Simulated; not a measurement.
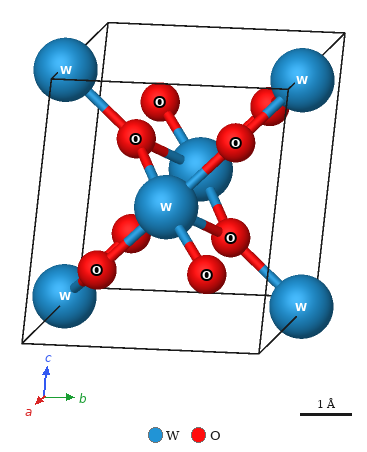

A crystal of WO₂ (a generated structure, set up in P2_1/c), before the relaxation. Style: ball-and-stick. Shown: the cell of the calculation, slightly off an axis.

Level of theory: DFT, PBE, plane-wave PAW, default files, scalar-relativistic, frozen cores.

Input file:
```yaml
crystal:
  lattice:
    - [5.5015272469, 0.0, 0.0]
    - [0.0, 4.8323945869, 0.0]
    - [-2.8509894318, 0.0, 4.8058159881]
  atoms:
    - { symbol: W, position: [0.2304166323, 0.9933541957, 0.0144174713], spin: 2.0 }
    - { symbol: W, position: [0.7695833677, 0.4933541957, 0.4855825287], spin: 2.0 }
    - { symbol: W, position: [0.7695833677, 0.0066458043, 0.9855825287], spin: 2.0 }
    - { symbol: W, position: [0.2304166323, 0.5066458043, 0.5144174713], spin: 2.0 }
    - { symbol: O, position: [0.1134803462, 0.219991887, 0.2350890137] }
    - { symbol: O, position: [0.8865196538, 0.719991887, 0.2649109863] }
    - { symbol: O, position: [0.8865196538, 0.780008113, 0.7649109863] }
    - { symbol: O, position: [0.1134803462, 0.280008113, 0.7350890137] }
    - { symbol: O, position: [0.3906272388, 0.6983194248, 0.2974873927] }
    - { symbol: O, position: [0.6093727612, 0.1983194248, 0.2025126073] }
    - { symbol: O, position: [0.6093727612, 0.3016805752, 0.7025126073] }
    - { symbol: O, position: [0.3906272388, 0.8016805752, 0.7974873927] }
magnetization:
  spin_polarized: true
kpoints:
  mp_grid: { grid: [8, 8, 8] }
scf:
  occupations: { method: fermi_dirac, width: 0.05 }
hamiltonian:
  xc: pbe
  pseudopotentials: { kind: paw, frozen_core: stored }
output:
  forces: true
  stress: true
  populations: true
  efg: { quadrupole_moments_barn: { O: -0.02558 } }
relax:
  f_tol: 0.02
  max_steps: 60
```

Run as
```bash
dft run input.yaml --threads 4 --pin off --max-ram 8192MiB --backend cpu --events-out ev --progress --plain --runs-dir out
```

**What does the optimiser find from here?**

Over 5 geometry steps the energy falls by 1.4 meV per atom. The largest force component goes from 0.33 to 0.0054 eV/Å. The largest moves, 0.083 Å, are those of O5, O6, O7 and O8. O7 goes along [−1 2 −2]. By element the largest moves are O 0.083 Å, W 0.006 Å. The cell stays as it was. Some distances before and after: W1–O7 1.973 → 1.986 Å, W1–W3 2.458 → 2.465 Å, W1–W3 (another image) 3.052 → 3.046 Å, W1–O5 1.986 → 1.991 Å. The space group stays P2_1/c (No. 14). The program noted that the starting moments weren't kept. Cost: 3.1 min on 4 threads of Intel(R) Xeon(R) 6975P-C (Granite Rapids), with other jobs on the host, peak memory 2.6 GiB.

Final geometry:

```
W O
1.0
     5.50153    0.00000    0.00000
     0.00000    4.83239    0.00000
    -2.85099    0.00000    4.80582
W O
4 8
Cartesian
  1.2300 4.7963 0.0717
  2.8460 2.3801 2.3312
  1.4205 0.0361 4.7341
  -0.1955 2.4523 2.4746
  -0.0437 1.0071 1.1914
  4.1197 3.4233 1.2115
  2.6942 3.8253 3.6144
  -1.4692 1.4091 3.5943
  1.3028 3.3250 1.3773
  2.7733 0.9088 1.0256
  1.3478 1.5074 3.4285
  -0.1227 3.9236 3.7802
```

The end point in the same view:

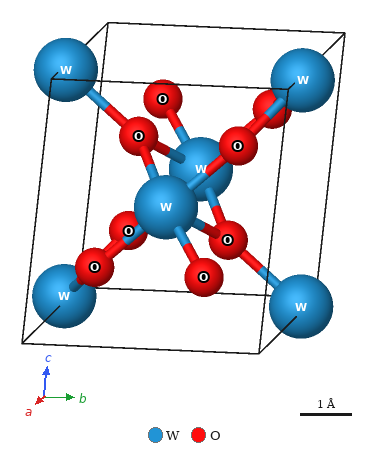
